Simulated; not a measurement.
System: monoclinic ZrO₂, space group P2_1/c (No. 14), 12 atoms in the cell.

```
Zr O
1.0
     5.14870    0.00000    0.00000
     0.00000    5.20230    0.00000
    -0.84776    0.00000    5.25516
Zr O
4 8
Cartesian
  0.8210 2.3946 3.7259
  3.0560 4.9958 4.1568
  3.4799 2.8077 1.5293
  1.2449 0.2065 1.0983
  -0.3601 0.8766 4.4474
  4.2372 3.4777 3.4353
  4.6611 4.3257 0.8077
  0.0637 1.7246 1.8199
  1.4816 3.8710 5.1459
  2.3954 1.2699 2.7369
  2.8193 1.3313 0.1093
  1.9055 3.9324 2.5183
```

Method: PBE, built-in PAW, spin-orbit coupling, no magnetisation, 5×5×5 k mesh, 420 eV cutoff.

What will the band structure and density of states look like? The path is Γ–Y–H–C–E–M1–A–X–H1|M–D–Z|Y–D.

The material is gapped. The gap along this path is 3.67 eV, from the valence-band top at Γ to the conduction-band bottom at X; the smallest direct gap, between X and H1, is only slightly larger at 3.72 eV. At X the top valence band lies only 0.07 eV lower. The top valence band spans 0.7 eV and the lowest conduction band 0.8 eV. The direct gaps are 4.13 eV at H, 4.04 eV at Γ and 4.99 eV at D.

LDA, GGA and most meta-GGA functionals understate gaps. The cell is at 5 GPa in this functional. In reduced coordinates of the cell that was run, Y is (0, 0, 0.5), H is (−0.434, 0, 0.571), C is (−0.5, 0, 0.5), E is (−0.5, 0.5, 0.5), M1 is (−0.566, 0.5, 0.429), A is (−0.5, 0.5, 0), X is (−0.5, 0, 0), H1 is (−0.566, 0, 0.429), M is (−0.434, 0.5, 0.571), D is (0, 0.5, 0.5) and Z is (0, 0.5, 0).

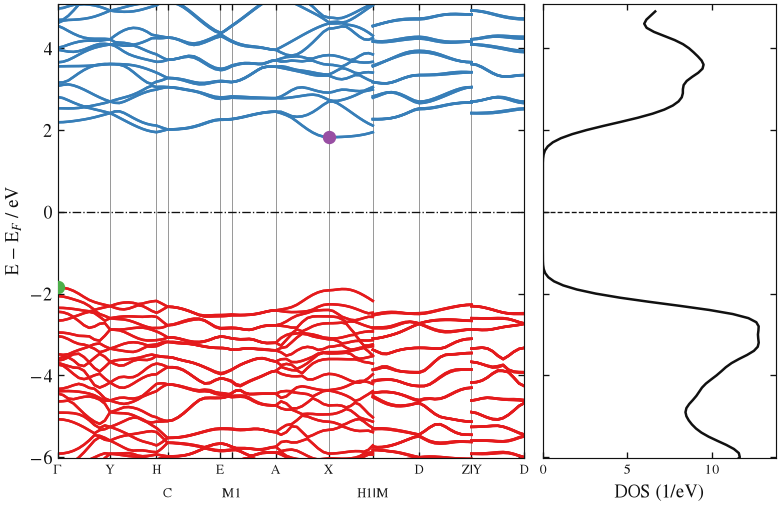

Band structure and density of states. Energies are counted from the Fermi level. The DOS curve is built from the levels of the k mesh with Gaussians 0.55 eV wide, which also blur the band edges; ripples of that width can come from the mesh.

Run time: the PBE band structure with spin-orbit coupling behind this (12 atoms in its input) took 1.8 min on 4 threads of Intel Xeon 6975P-C (Granite Rapids), with a peak memory of 2.5 GiB. Command: `dft run input.yaml --threads 4 --pin off --max-ram 11264MiB --backend cpu --events-out ev --progress --plain --runs-dir out`. The host was shared with other jobs. The program was a development build.
